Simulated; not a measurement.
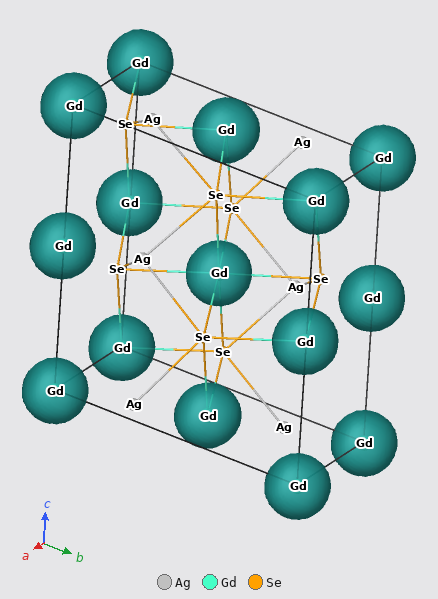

Figure. Gd4Ag4Se7 (cell with a defect). Isosurface of the spin density (up minus down) at +0.15 e/Å³ (teal), seen slightly off an axis. Sticks mark near contacts.

Hubbard U of 6 eV on Gd f only; spin-polarised.

Level of theory: DFT PBEsol+U, scalar-relativistic, plane waves, PAW.

Core electrons are frozen (PAW), and the valence fields are smoothed inside the atomic spheres.

> Describe the spin distribution.

The spin density sits on Gd: +7.1 μB (×4) in one cell of 15 atoms: parallel moments (a ferromagnetic arrangement) in this solution. The cell of the calculation (15 atoms) carries 29.5 μB of net spin moment.

The PBEsol+U relaxation behind this (15 atoms in its input) took 37 s of wall time on 8 threads of Intel Xeon 6975P-C (Granite Rapids), with a peak memory of 2.6 GiB. The host was shared, and the program was a development build.
